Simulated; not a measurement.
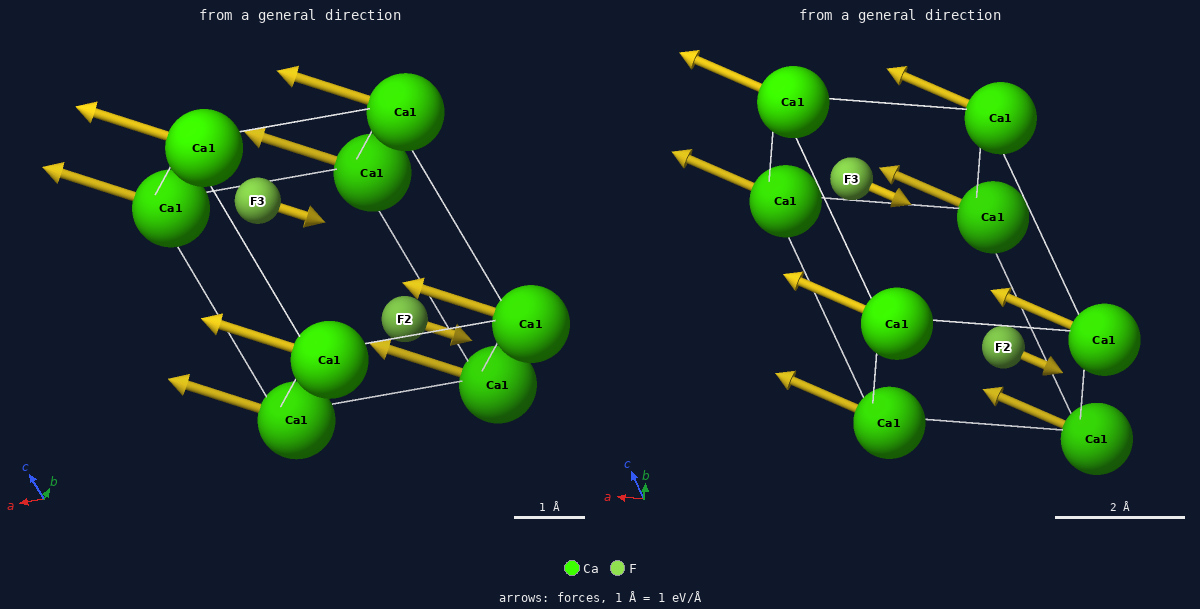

This spheres-only model is shown from two general directions. The frame is the simulation cell; atoms at its boundary are shown with their periodic copies. The arrows are the computed forces on the atoms.

System: CaF2. Results below were computed with an electronic-structure code, DFT r2SCAN, scalar-relativistic, plane waves, PAW; the settings were wavefunction cutoff 500 eV, k-grid 8×8×8, Gaussian smearing of 0.05 eV, no spin polarisation.

> Is this an equilibrium geometry?

No. The atoms still feel forces of up to about 1.4 eV/Å, far above a usual threshold of 0.01 to 0.03 eV/Å.

> Which atom feels the largest force?

Ca1, about 1.4 eV/Å.

> How big are the forces on each element on average?

Mean magnitudes: about Ca 1.4 eV/Å, F 0.72 eV/Å.

The structure was taken from a structure as deposited in the Crystallography Open Database. The cell was then strained or its atoms displaced on purpose. It was the input of a calculation with the program.

Cost: the r2SCAN single point behind this (3 atoms in its input) needed 8.8 s of wall time on one thread of Arm Neoverse V2, with a peak memory of 0.44 GiB. The host was shared, so the time is rough. The program was a development build.
